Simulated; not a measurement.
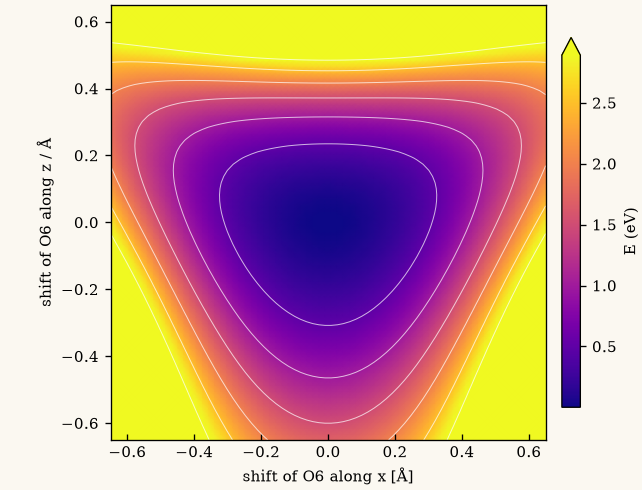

Energy landscape of MgO (P6_3mc, No. 186; 8 atoms in the cell). 
- One atom moved over a plane, all else fixed (x along [1 0 0], y along [1 2 0], z along [0 0 1] of the conventional cell).
- First axis: shift of O6 along x. Second axis: shift of O6 along z.
- Nothing is relaxed (all other atoms fixed).
- The scan uses an 11 × 11 grid; 66 points were computed and 55 follow by symmetry.
- Points are written as (first, second).
- All energies are given in eV per cell relative to the lowest grid point.
- The calculation used an electronic-structure code, DFT PBEsol, scalar-relativistic, plane waves, PAW. Settings: cutoff 420 eV, k-mesh 9×9×4 in the order of the run's cell vectors, gaussian smearing 0.05 eV, no spin polarisation.

In the figure: a smooth colour map with a few white contour lines, one colour for all values above the top of the scale. Between grid points the surface is interpolated. 

Q: Summarise what can be read from the map.

A: The lowest grid point is at (0.00 Å, 0.00 Å). It is the only kind of minimum in the scanned range. The highest grid point, (−0.65 Å, −0.65 Å), lies 7.26 eV above the lowest. Fitted over the points near the minimum, the curvatures are about 9.3 and 14 eV/Å² along the soft and the stiff direction. The gap on the k-mesh is 3.5 eV at the lowest point and runs from 0.7 to 3.5 eV over the map.

Grid values (eV):

```csv
"shift of O6 along z ↓, shift of O6 along x →",−0.65,−0.52,−0.39,−0.26,−0.13,0.00,0.13,0.26,0.39,0.52,0.65
0.65,4.48,5.13,5.84,6.47,6.90,7.06,6.90,6.47,5.84,5.13,4.48
0.52,2.84,2.97,3.19,3.42,3.59,3.65,3.59,3.42,3.19,2.97,2.84
0.39,2.03,1.80,1.69,1.67,1.68,1.69,1.68,1.67,1.69,1.80,2.03
0.26,1.84,1.30,0.96,0.76,0.66,0.63,0.66,0.76,0.96,1.30,1.84
0.13,2.13,1.29,0.72,0.38,0.19,0.14,0.19,0.38,0.72,1.29,2.13
0.00,2.79,1.61,0.83,0.34,0.08,0.00,0.08,0.34,0.83,1.61,2.79
−0.13,3.69,2.17,1.16,0.54,0.21,0.10,0.21,0.54,1.16,2.17,3.69
−0.26,4.72,2.87,1.65,0.89,0.50,0.37,0.50,0.89,1.65,2.87,4.72
−0.39,5.74,3.61,2.20,1.34,0.89,0.75,0.89,1.34,2.20,3.61,5.74
−0.52,6.62,4.30,2.77,1.84,1.35,1.20,1.35,1.84,2.77,4.30,6.62
−0.65,7.26,4.88,3.31,2.35,1.85,1.69,1.85,2.35,3.31,4.88,7.26
```

The input of one point:

```yaml
crystal:
  lattice:
    - [3.2553371795, 0.0, 0.0]
    - [-1.6276685897, 2.8192046953, 0.0]
    - [0.0, 0.0, 10.4149514991]
  atoms:
    - { symbol: Mg, position: [0.3333333333, 0.6666666667, 0.9695963559] }
    - { symbol: Mg, position: [0.0, 0.0, 0.220947389] }
    - { symbol: Mg, position: [0.0, 0.0, 0.720947389] }
    - { symbol: Mg, position: [0.6666666667, 0.3333333333, 0.4695963559] }
    - { symbol: O, position: [0.3333333333, 0.6666666667, 0.7799156657] }
    - { symbol: O, position: [0.0, 0.0, 0.5295387694] }
    - { symbol: O, position: [0.0, 0.0, 0.0295387694] }
    - { symbol: O, position: [0.6666666667, 0.3333333333, 0.2799156657] }
basis:
  ecutwfc: 420
kpoints:
  mp_grid: { grid: [9, 9, 4] }
hamiltonian:
  xc: pbesol
  pseudopotentials: { kind: paw, paw: { folder: soft_1 } }
scf:
  occupations: { method: gaussian, width: 0.05 }
output:
  forces: true
  stress: true
  eigenvalues: true
```

Each point was launched as `dft run input.yaml --threads 2 --pin off --max-ram 4096MiB --backend cpu --events-out ev --progress --plain --runs-dir out`. Time for the 66 points that were run: 12 min on 2 threads of Intel(R) Xeon(R) 6975P-C (Granite Rapids), on a shared host.
